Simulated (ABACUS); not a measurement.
# A series of single points on CoTe$_{2}$

System: CoTe$_{2}$ (P-3m1, 3 atoms in the cell).
Method: Kohn-Sham DFT of a periodic cell, PBE, PseudoDojo NC SR 0.4.1 PBE standard, spin-polarised (ABACUS 3.10.1).

The 7 runs differ only in the geometry, by an even scaling of the cell at fixed fractional positions. The structure derives from a Materials Project entry.

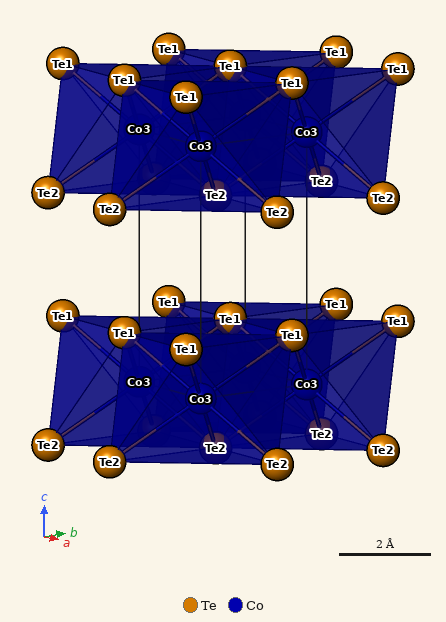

Figure 1. The structure of run 4 (polyhedral view of the cell of the calculation, seen slightly off an axis; polyhedra are completed across the faces of the cell; atoms are numbered from 1 in the order of the input).

### Input of run 4
```
INPUT_PARAMETERS
suffix              CoTe2
calculation         scf
basis_type          pw
pseudo_dir          ./
symmetry            1
dft_functional      pbe
ecutwfc             97
pseudo_rcut         10
nspin               2
nbands              31
ks_solver           dav
smearing_method     fd
smearing_sigma      0.00367493
scf_thr             1e-08
scf_nmax            100
mixing_type         broyden
mixing_beta         0.4
cal_force           1
cal_stress          1
out_chg             1
out_pot             2
out_elf             1
```

### File STRU of run 4
```
ATOMIC_SPECIES
Te 127.6000 Te.upf
Co 58.9332 Co.upf

LATTICE_CONSTANT
1.8897261246

LATTICE_VECTORS
3.7573615681 0.0000000000 0.0000000000
-1.8786807840 3.2539705691 0.0000000000
0.0000000000 0.0000000000 5.6277571790

ATOMIC_POSITIONS
Direct

Te
0.0
2
0.3333333333 0.6666666667 0.2353795700 1 1 1 mag 0
0.6666666667 0.3333333333 0.7646204300 1 1 1 mag 0

Co
0.0
1
0.0000000000 0.0000000000 0.0000000000 1 1 1 mag 2
```

### File KPT of run 4
```
K_POINTS
0
Gamma
8 8 5 0 0 0
```

Command:
```bash
OMP_NUM_THREADS=1 mpirun -np 4 abacus > log
```

Lattice vectors (Å) and fractional positions of run 4:
```
   3.757362    0.000000    0.000000
  -1.878681    3.253971    0.000000
   0.000000    0.000000    5.627757
Te  0.333333  0.666667  0.235380
Te  0.666667  0.333333  0.764620
Co  0.000000  0.000000  0.000000
```

Run 6 has the same physical settings and fractional positions; its lattice vectors (Å) are:
```
   3.806806    0.000000    0.000000
  -1.903403    3.296791    0.000000
   0.000000    0.000000    5.701815
```

### Results, with one run withheld

| run | volume per atom (Å³) | free energy per atom, from the lowest run given (meV) | pressure (GPa) |
| --- | --- | --- | --- |
| 1 | 21.559 | 41.90 | 7.95 |
| 2 | 22.018 | 22.49 | 5.58 |
| 3 | 22.477 | 9.49 | 3.46 |
| 4 | 22.936 | 2.20 | 1.58 |
| 5 | 23.394 | 0.00 | −0.10 |
| 6 | 23.853 | ? | ? |
| 7 | 24.312 | 8.75 | −2.93 |

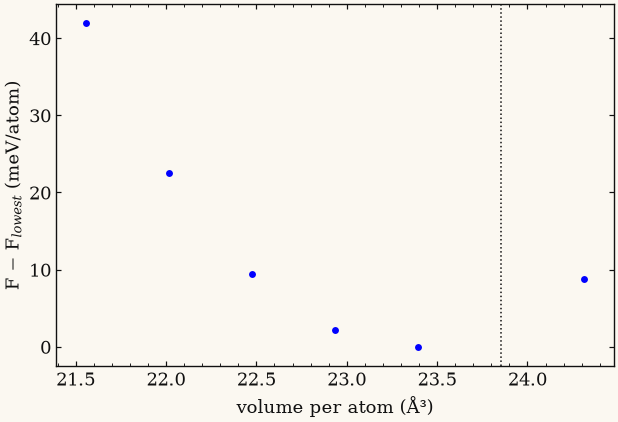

Figure 2. Free energy per atom of the runs given; the dotted line marks run 6.

Estimate the energy of run 6 from the others.

A cubic polynomial in V^(−2/3) (the Birch–Murnaghan form), fitted to the 6 runs given, misses them by under 0.01 meV per atom. With x = V^(−2/3) − 0.12454 Å⁻², it reads F = 4.4627 + 4014.6 x + 9.0911e+05 x² + 2.8546e+06 x³ (meV per atom). At run 6 it gives 2.35 meV per atom, and the run itself gives 2.35. The slope of the fit gives a pressure −dF/dV of −1.55 GPa there, and the run prints −1.60 GPa. The fit has its minimum at 23.378 Å³ per atom, where V d²F/dV² gives 81.1 GPa. Cell shape and fractional positions are held, so this is the stiffness under even scaling; the relaxed bulk modulus wasn't computed and can be far lower in a crystal of layers, chains or molecules like this one.

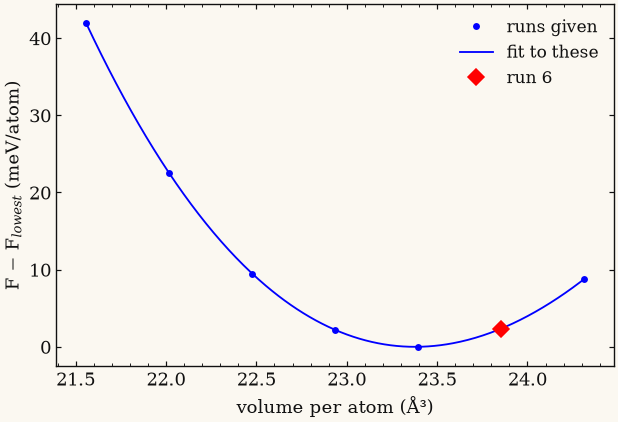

Figure 3. The fit and the withheld run.

### Some lines of the output (run 6)
```
[...]
 E_Fermi        0.8496346839         11.5598729196
 E_Fermi        0.8542816922         11.6230987114
 E_Fermi        0.8522387794         11.5953034569
 E_Fermi        0.8531143562         11.6072162902
 E_Fermi        0.8536354657         11.6143063489
 E_Fermi        0.8534827832         11.6122289965
 E_Fermi        0.8535448900         11.6130740033
 E_Fermi        0.8535811150         11.6135668691
 E_KS(sigma->0) -725.5433700631      -9871.5239789807
 E_Fermi        0.8535652787         11.6133514047
 final etot is -9871.530889 eV
 EFERMI = 11.613351405 eV
 TOTAL-PRESSURE: -15.967437 KBAR
 !FINAL_ETOT_IS -9871.5308890210362733 eV
```

Wall times with 3 atoms in the input: PBE equation of state (6 runs), 43 to 56 s each; PBE single point, 57 s. They ran on 4 MPI ranks of AMD EPYC 9R45 (Zen 5). Each time covers all that its run computed. The hosts were shared, so the times are rough.
